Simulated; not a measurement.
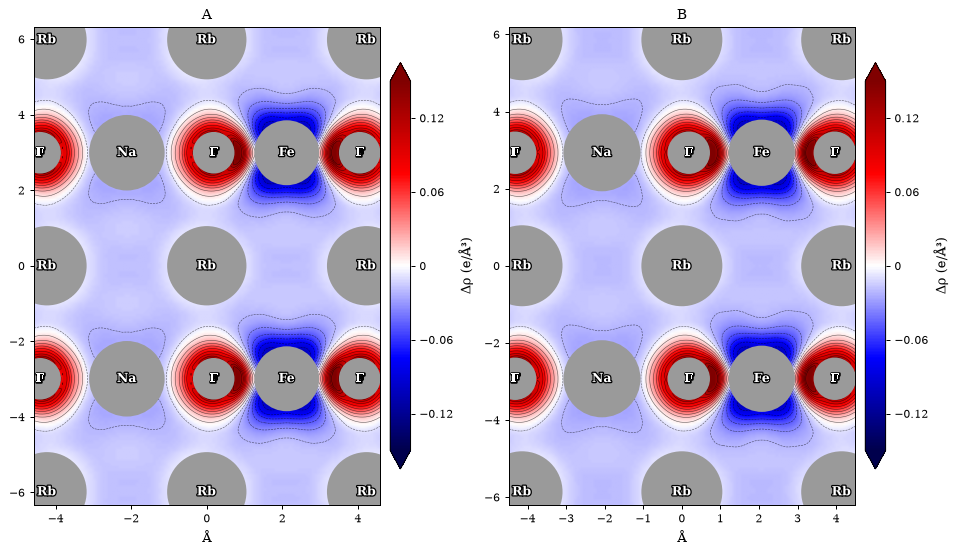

Rb₂NaFeF₆: deformation density on the (011) plane of the conventional cell at two volumes, with the same fractional coordinates and one colour scale. Grey discs cover the cores. Panel B has 94 % of the volume of panel A.

Space group Fm-3m; spin-polarised.

Computed with an electronic-structure code, DFT PBEsol, scalar-relativistic, plane waves, PAW.

> What changes between the database cell and the scaled one?

From A to B, F–Rb goes from 3.00 to 2.94 Å, and Δρ at its midpoint from −0.010 to −0.011 e/Å³. The pressure is 0.6 GPa in A and 5.3 GPa in B. Bader charges in A: Rb +0.89, Na +0.89, Fe +1.93 and F −0.77 e; in B: Rb +0.89, Na +0.89, Fe +1.94 and F −0.77 e. The rearranged charge is 0.18 e an atom in A and 0.18 e in B. The net moment is 5.00 μB a cell in A and 5.00 μB in B. The scaled cell isn't relaxed: forces reach 0.8 eV/Å.

Of two timed runs behind this (inputs of 10 atoms), the shorter needed 67 s of wall time and the longer 71 s, on 2 threads of Arm Neoverse N1. The hosts were shared with other jobs. The program was a development build.
